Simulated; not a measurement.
Consider ZrO2.

Input

```
crystal:
  lattice:
    - [0.0, 2.6401449145, 2.5447179899]
    - [2.6401449145, 0.0, 2.5447179899]
    - [2.6401449145, 2.6401449145, 0.0]
  atoms:
    - { symbol: Zr, position: [0.0, 0.0, 0.0] }
    - { symbol: O, position: [0.25, 0.25, 0.25] }
    - { symbol: O, position: [0.75, 0.75, 0.75] }
basis:
  ecutwfc: 500
kpoints:
  mp_grid: { grid: [8, 8, 8] }
hamiltonian:
  xc: r2scan
scf:
  occupations: { method: gaussian, width: 0.05 }
output:
  forces: true
  stress: true
  eigenvalues: true
  write_density: true
  write_potential: true
  elf: true
  volumetric_format: npy
```

Launched as:

```sh
dft run input.yaml --threads 1 --pin off --max-ram 2560MiB --backend cpu --events-out ev --progress --plain --runs-dir out
```

Below, planes, directions and counts refer to the conventional cell (a = 3.73 Å, b = 3.73 Å, c = 5.09 Å, α = 90.00°, β = 90.00°, γ = 90.00°).

Space group I4/mmm; changed on purpose from its base cell (strain +0.0375 x Voigt [1, 1, 0, 0, 0, 0], atoms carried along); computed pressure about −16 GPa in this cell.

Theory: DFT r2SCAN, scalar-relativistic, plane waves, PAW.

What can the converged valence pseudo-density and electron localisation function tell about the bonding?

Answer. Zr–O (2.26 Å): the density is about 0.46 e/Å³ at the midpoint; the ELF peaks at about 0.85 in the valence shell of O, 0.6 Å from its nucleus, and drops to about 0.15 between the two atoms; no shared electron pair shows on this line.

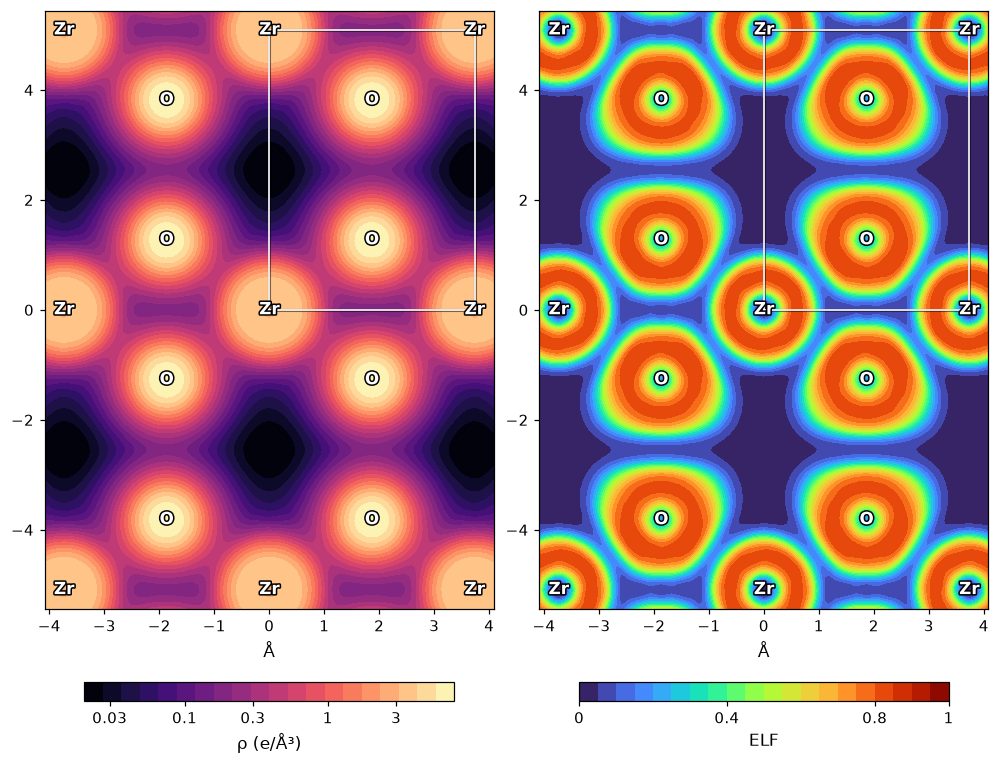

Computed valence pseudo-density and electron localisation function on the (100) plane of the conventional cell, in this order. 

The r2SCAN single point behind this (3 atoms in its input) took 12 s on one thread of Intel Xeon at 2.5 GHz (Skylake/Cascade Lake), with a peak memory of 0.45 GiB. The host was shared, and the program was a development build.
